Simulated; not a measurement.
The input:

```
crystal:
  lattice:
    - [1.634724, 2.831424, 0.0]
    - [-1.634724, 2.831424, 0.0]
    - [0.0, 0.0, 11.483123]
  atoms:
    - { symbol: Sc, position: [0.0, 0.0, 0.0] }
    - { symbol: Sc, position: [0.0, 0.0, 0.5] }
    - { symbol: O, position: [0.3333, 0.3334, 0.0894] }
    - { symbol: O, position: [0.6666, 0.6667, 0.5894] }
    - { symbol: O, position: [0.3333, 0.3334, 0.4106] }
    - { symbol: O, position: [0.6667, 0.6667, 0.9106] }
    - { symbol: Cu, position: [0.3333, 0.3334, 0.25] }
    - { symbol: Cu, position: [0.6666, 0.6667, 0.75] }
  symmetry: { tolerance: 0.0003 }
kpoints:
  mp_grid: { grid: [9, 9, 3], shift: [0, 0, 0] }
  band_path:
    path:
      - [0.0, 0.0, 0.0]
      - [0.49999998, -9.0e-08, 0.0]
      - [0.66666658, 0.3333332, 0.0]
      - [0.0, 0.0, 0.0]
      - [0.0, 0.0, 0.5]
      - [0.49999998, -9.0e-08, 0.5]
      - [0.66666658, 0.3333332, 0.5]
      - [0.0, 0.0, 0.5]
      - [0.49999998, -9.0e-08, 0.5]
      - [0.49999998, -9.0e-08, 0.0]
      - [0.66666658, 0.3333332, 0.5]
    npoints: 6
magnetization:
  spin_polarized: false
scf:
  occupations: { method: cold, width: 0.0114 }
  lower_state_search: "off"
  max_iter: 200
hamiltonian:
  pseudopotentials: { kind: paw }
  xc: pbe
basis:
  ecutwfc: 420
  fft_grid_basis: typed
output:
  forces: true
  stress: true
  eigenvalues: true
  bader: true
  populations: true
  elf: true
  write_potential: true
  volumetric_format: npy
  dos:
    e_range: [-12, 8]
    de: 0.05
    projected: { site_lists: { Cu: [Cu], O: [O], Sc: [Sc] } }
checkpoint:
  read: saved_state
```

What Bader charges does it give?

The Bader charges are Sc +2.04 e, Cu +0.55 e and O −1.29 e. Summed over the cell, Sc gives up most (4.1 e) and O takes most (5.2 e). Cu has the largest basins, 17.2 Å³ on average, and Sc the smallest, 8.8 Å³.

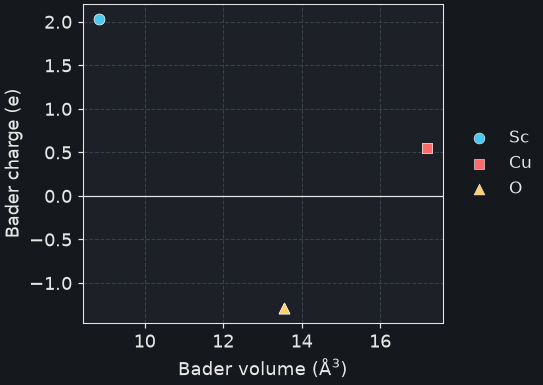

Bader charges of the atoms (positive: electrons lost), against the volumes of their basins.

The run behind this (8 atoms in its input) took 79 s of wall time on one thread (processor not recorded). The program was a development build.
